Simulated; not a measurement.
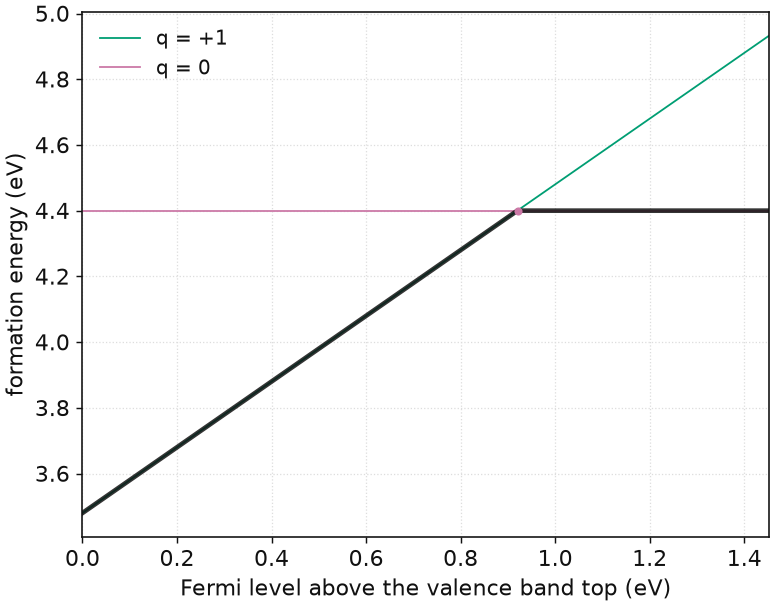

The plot gives the computed formation energy of each charge state against the Fermi level for C on Ga in GaP. The thick line follows the lowest charge state; the axis spans the host's computed gap.

Cell as given: a = 3.846 Å, b = 3.846 Å, c = 3.846 Å, α = 60.00°, β = 60.00°, γ = 60.00°; 2 atoms.

Computed with an electronic-structure code: plane-wave DFT with PAW datasets, no spin-orbit coupling: charge states of a defect in a supercell, each relaxed, energies with the Fermi level at the host's valence band top, point-charge and alignment terms added, levels over that top; states with a carrier in a band of the host get no energy and no level, and a charge is named only where none of them lies lower; host gap over the whole zone. Level: PBEsol.

- host atoms in supercell: 32
- wave cutoff: 420 eV
- k mesh: 2×2×2
- k shift: (0.5, 0.5, 0.5) (mesh steps)
- xc grid: 2
- gaussian smearing: 0.02 eV
- start displacement: 0 Å
- electrons started on: no chosen atoms
- host gap: 1.453 eV

Where do the charge transition levels lie?

The stable charge changes at 0.92 eV (+1/0) above the valence band top.

Which charge is stable in p-type, intrinsic and n-type conditions?

Of the charges run, the lowest is +1 at the valence band top, +1 at mid-gap and 0 at the conduction band bottom, 1.45 eV higher.

Note: fractional moment from partly filled bands; no random start, atoms held to the supercell's symmetry; potential alignment in doubt; small supercell.

Wall-clock times with 32 atoms in the input: PBEsol single point, 5.8 s; PBEsol relaxation (2 runs), 22 to 56 s each. They ran on 8 threads of AMD EPYC 7B13 (Zen 3). Launch command: `dft run input.yaml --threads 8 --pin off --max-ram 16384MiB --backend cpu --events-out ev --progress --plain --runs-dir out`. The times give a sense of scale, and aren't a controlled comparison. The machines were shared with other jobs. The program was a development build.
